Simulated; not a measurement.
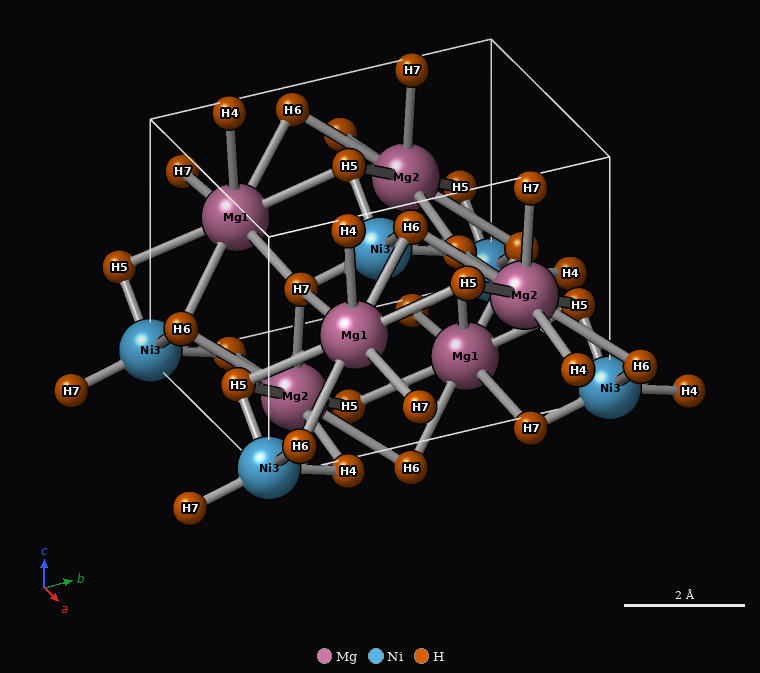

**Figure 1.** The structure (ball-and-stick view of the cell 2 times as large as that of the calculation, set on its symmetry axes, seen at an oblique angle; bonded neighbours outside the cell are drawn too; atoms are numbered from 1 in the order of the input).

# What a change does: single-point calculation on Mg2NiH4

System: Mg2NiH4 (Imm2, 7 atoms in the cell).
Method of run A: DFT PBE, scalar-relativistic, plane waves, PAW, no spin polarisation.

The structure derives from a Materials Project entry. Text and figures count atoms from 1; the logs count them from 0 in places.

Input, run A:
```yaml
crystal:
  lattice:
    - [-2.2626250272, 3.164564, 2.2917846966]
    - [2.2626250272, -3.164564, 2.2917846966]
    - [2.2626250272, 3.164564, -2.2917846966]
  atoms:
    - { symbol: Mg, position: [0.759637, 0.509293, 0.250344] }
    - { symbol: Mg, position: [0.258949, 0.509293, 0.749656] }
    - { symbol: Ni, position: [0.038452, 0.038452, 0.0] }
    - { symbol: H, position: [0.180646, 0.948599, 0.232047] }
    - { symbol: H, position: [0.256882, 0.995437, 0.738555] }
    - { symbol: H, position: [0.256882, 0.518327, 0.261445] }
    - { symbol: H, position: [0.716552, 0.948599, 0.767953] }
basis:
  ecutwfc: 420
  fft_grid_basis: typed
kpoints:
  mp_grid: { grid: [10, 10, 10] }
hamiltonian:
  xc: pbe
  pseudopotentials: { kind: paw }
scf:
  occupations: { method: gaussian, width: 0.05 }
output:
  forces: true
  stress: true
  eigenvalues: true
  bader: true
  write_density: true
  volumetric_format: npy
  elf: true
```

Command:
```bash
dft run input.yaml --threads 2 --pin off --max-ram 4096MiB --backend cpu --events-out ev --progress --plain --runs-dir out
```

Hardware: 2 threads of Arm Neoverse N1, 98 GiB of memory available, shared host.

Output, shortened to warnings, some set-up lines, iterations and results (run A):
```
Basis set: ecut = 420 eV, 1271 PW (Γ), exchange–correlation on 64×64×64 points (8 copies of the dense FFT grid, shifted against one another)
Symmetry: 4 space group operations
k-points: 171 of 1000 (time reversal used)
Initial density: superposition of atomic densities (neutral atoms: chi_scale 0, normalization atom), corrected by the library's trained network
[...]
SCF iter   1: F=—  HF=-9752.280307 eV  |F-HF|=—  |Δ(HF+E_count)|=         —  Δρ=4.51e-3  dr2=1.89e-2  ethr=1.77e-3  ⟨swp⟩=6.0  Hψ=20450  notcnv=0  defer=17
SCF iter   2: F=—  HF=-9752.279177 eV  |F-HF|=—  |Δ(HF+E_count)|=   1.13e-3  Δρ=2.01e-3  dr2=3.28e-3  ethr=4.50e-5  ⟨swp⟩=1.9  Hψ=6795  notcnv=0  defer=129
SCF iter   3: F=—  HF=-9752.279294 eV  |F-HF|=—  |Δ(HF+E_count)|=   1.17e-4  Δρ=2.81e-4  dr2=3.81e-5  ethr=7.82e-6  ⟨swp⟩=2.0  Hψ=5903  notcnv=0  defer=129
SCF iter   4: F=—  HF=-9752.279310 eV  |F-HF|=—  |Δ(HF+E_count)|=   1.64e-5  Δρ=1.09e-4  dr2=4.72e-6  ethr=9.08e-8  ⟨swp⟩=2.0  Hψ=7364  notcnv=0  defer=129
SCF iter   5: F=—  HF=-9752.279314 eV  |F-HF|=—  |Δ(HF+E_count)|=   3.63e-6  Δρ=2.81e-5  dr2=3.80e-7  ethr=1.12e-8  ⟨swp⟩=2.0  Hψ=6037  notcnv=0  defer=129
SCF iter   6: F=-9752.279314 eV  HF=-9752.279314 eV  |F-HF|=8.46e-9  |Δ(HF+E_count)|=   7.68e-8  Δρ=3.26e-6  dr2=7.18e-9  ethr=2.38e-10  ⟨swp⟩=9.1  Hψ=23559  notcnv=0
SCF 1 converged in 6 iterations: F = -9752.279314 eV  dr2 = 7.18e-9
SCF converged after 6 iterations
Free energy (F): -9752.279314 eV
Harris-Foulkes:  -9752.279314 eV  (|F-HF|=8.46e-9)
Internal energy: -9752.279314 eV  (E = F + TS)
E sigma→0 (E₀):  -9752.279314 eV
Fermi energy:    7.586536 eV
--- Per-component energies (eV) ---
  E_band       = -1167.199587
  E_kinetic    = 492.388252
  E_local      = -8241.352161  (includes V_loc(G=0)·N_el)
  E_nonlocal   = 825.802709
  E_hartree    = 3284.359296
  E_xc         = -181.570619
  E_vxc        = -234.524700  (∫ρ·V_xc dr)
  E_paw        = -2213.294274  (= ΣΔE_a)
  E_vpaw       = -578.225403  (= ΣTr[D̂ρ^β])
  E_aug_tail   = -0.004633  (compensation charges beyond the density's cutoff)
  E_ewald      = -3718.607884
  E_smearing   = -0.000000  (= −TS)
  E_closure    = -0.000000  (closes the sum)
  Σ components = -9752.279314   (vs F -9752.279314, Δ=0.00e0)
--- Forces (eV/Å), atoms counted from 1 ---
  atom   1  Mg     0.00000000     0.01903194    -0.02315120
  atom   2  Mg     0.00000000    -0.01903194    -0.02315120
  atom   3  Ni     0.00000000     0.00000000    -0.05333238
  atom   4  H      0.00000000    -0.03462564     0.02781139
  atom   5  H      0.04741127     0.00000000     0.02197672
  atom   6  H     -0.04741127     0.00000000     0.02197672
  atom   7  H      0.00000000     0.03462564     0.02781139
  max |Σ_I F_I| component: 5.86e-5 eV/Å
--- Stress (GPa, compression-positive) ---
        0.462874       0.000000       0.000000
        0.000000       1.125476       0.000000
        0.000000       0.000000       0.402643
  P = ⅓ Tr σ = 0.6637 GPa (6.637 kbar)
--- Bader charges: 7 sites ---
  site symbol  charge [e]  shift [e]
     0     Mg      1.5962     0.0001
     1     Mg      1.5962     0.0001
     2     Ni     -0.8074     0.0080
     3      H     -0.6084     0.0021
     4      H     -0.5840     0.0020
     5      H     -0.5841     0.0020
     6      H     -0.6084     0.0021
  estimated error of the sums over rays = 7.1e-4 e
```

For run B the input was changed thus:
```diff
-    - { symbol: Mg, position: [0.258949, 0.509293, 0.749656] }
+    - { symbol: Mg, position: [0.2593565668, 0.5020472333, 0.7248916404] }
-  elf: true
```

How does run B compare with run A?

With the same functional and potentials, run B lies 2.8 meV per atom higher. The pressure goes from 0.66 to 0.92 GPa. The largest force goes from 0.053 to 0.413 eV/Å. The number of SCF iterations is the same. The irreducible k-points go from 171 to 504. On the same kind of shared host run B took about 1.5 times as long.

Output, shortened to warnings, some set-up lines, iterations and results (run B):
```
Basis set: ecut = 420 eV, 1271 PW (Γ), exchange–correlation on 64×64×64 points (8 copies of the dense FFT grid, shifted against one another)
Symmetry: 1 space group operations
k-points: 504 of 1000 (time reversal used)
Initial density: superposition of atomic densities (neutral atoms: chi_scale 0, normalization atom), corrected by the library's trained network
[...]
SCF iter   1: F=—  HF=-9752.260236 eV  |F-HF|=—  |Δ(HF+E_count)|=         —  Δρ=4.26e-3  dr2=1.71e-2  ethr=1.77e-3  ⟨swp⟩=6.0  Hψ=60302  notcnv=0  defer=39
SCF iter   2: F=—  HF=-9752.259375 eV  |F-HF|=—  |Δ(HF+E_count)|=   8.61e-4  Δρ=1.93e-3  dr2=3.02e-3  ethr=4.06e-5  ⟨swp⟩=1.9  Hψ=20329  notcnv=0  defer=376
SCF iter   3: F=—  HF=-9752.259523 eV  |F-HF|=—  |Δ(HF+E_count)|=   1.48e-4  Δρ=2.88e-4  dr2=3.92e-5  ethr=7.20e-6  ⟨swp⟩=2.0  Hψ=17422  notcnv=0  defer=26
SCF iter   4: F=—  HF=-9752.259537 eV  |F-HF|=—  |Δ(HF+E_count)|=   1.33e-5  Δρ=1.11e-4  dr2=4.85e-6  ethr=9.33e-8  ⟨swp⟩=2.0  Hψ=21427  notcnv=0  defer=26
SCF iter   5: F=—  HF=-9752.259540 eV  |F-HF|=—  |Δ(HF+E_count)|=   3.64e-6  Δρ=2.80e-5  dr2=4.11e-7  ethr=1.16e-8  ⟨swp⟩=2.0  Hψ=17824  notcnv=0  defer=26
SCF iter   6: F=-9752.259541 eV  HF=-9752.259541 eV  |F-HF|=9.23e-9  |Δ(HF+E_count)|=   1.12e-7  Δρ=3.49e-6  dr2=8.44e-9  ethr=2.38e-10  ⟨swp⟩=8.0  Hψ=62288  notcnv=0
SCF 1 converged in 6 iterations: F = -9752.259541 eV  dr2 = 8.44e-9
SCF converged after 6 iterations
Free energy (F): -9752.259541 eV
Harris-Foulkes:  -9752.259541 eV  (|F-HF|=9.23e-9)
Internal energy: -9752.259541 eV  (E = F + TS)
E sigma→0 (E₀):  -9752.259541 eV
Fermi energy:    7.591477 eV
--- Per-component energies (eV) ---
  E_band       = -1167.230426
  E_kinetic    = 492.536975
  E_local      = -8244.943140  (includes V_loc(G=0)·N_el)
  E_nonlocal   = 825.866952
  E_hartree    = 3286.057163
  E_xc         = -181.618124
  E_vxc        = -234.586836  (∫ρ·V_xc dr)
  E_paw        = -2213.297287  (= ΣΔE_a)
  E_vpaw       = -578.212739  (= ΣTr[D̂ρ^β])
  E_aug_tail   = -0.004638  (compensation charges beyond the density's cutoff)
  E_ewald      = -3716.857440
  E_smearing   = -0.000000  (= −TS)
  E_closure    = 0.000000  (closes the sum)
  Σ components = -9752.259541   (vs F -9752.259541, Δ=0.00e0)
--- Forces (eV/Å), atoms counted from 1 ---
  atom   1  Mg    -0.08819945    -0.06588372     0.03044004
  atom   2  Mg     0.26019794     0.21003850    -0.24318977
  atom   3  Ni    -0.08812798    -0.07219129     0.01280944
  atom   4  H     -0.04200287    -0.04331250     0.01795235
  atom   5  H      0.04652735    -0.00747914     0.04434181
  atom   6  H     -0.09384732    -0.05871064     0.04780585
  atom   7  H      0.00545461     0.03753903     0.08977834
  max |Σ_I F_I| component: 6.19e-5 eV/Å
--- Stress (GPa, compression-positive) ---
        0.747139       0.194631      -0.187966
        0.194631       1.293269       0.062441
       -0.187966       0.062440       0.718556
  P = ⅓ Tr σ = 0.9197 GPa (9.197 kbar)
--- Bader charges: 7 sites ---
  site symbol  charge [e]  shift [e]
     0     Mg      1.5963     0.0001
     1     Mg      1.5958     0.0002
     2     Ni     -0.7976     0.0080
     3      H     -0.6043     0.0022
     4      H     -0.5909     0.0020
     5      H     -0.5840     0.0020
     6      H     -0.6153     0.0022
  estimated error of the sums over rays = 7.1e-4 e
```

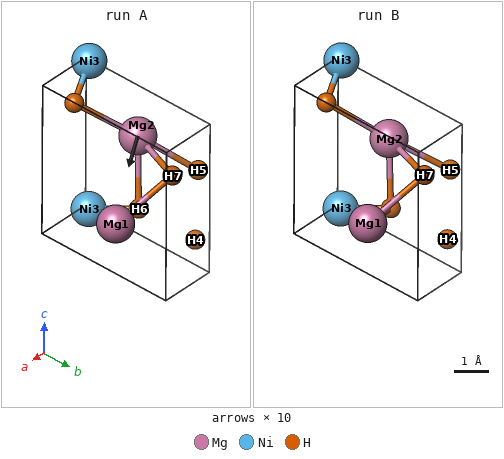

**Figure 2.** The two input geometries at one scale (ball-and-stick view of the cell of the calculation, seen slightly off an axis). The black arrows on the first give the shifts of the atoms relative to the cell, magnified 10 times. The atom that moves furthest is Mg2 (0.10 Å). H and Ni stay in place. The cell doesn't change. Among the contacts that change: Mg2–H6 2.291 → 2.387 Å, Mg2–H4 2.282 → 2.358 Å, Mg2–H7 2.017 → 1.981 Å, Mg2–H5 2.291 → 2.313 Å.

The two runs side by side:

```tsv
quantity	run A	run B
outcome	converged	converged
free energy per atom (eV)	−1393.1828	−1393.1799
gap on the mesh (eV)	0.31	0.32
pressure (GPa)	0.66	0.92
largest force (eV/Å)	0.053	0.413
SCF iterations	6	6
irreducible k-points	171	504
plane waves at Γ	1271	1271
wall time (shared host)	88 s	2.2 min
```
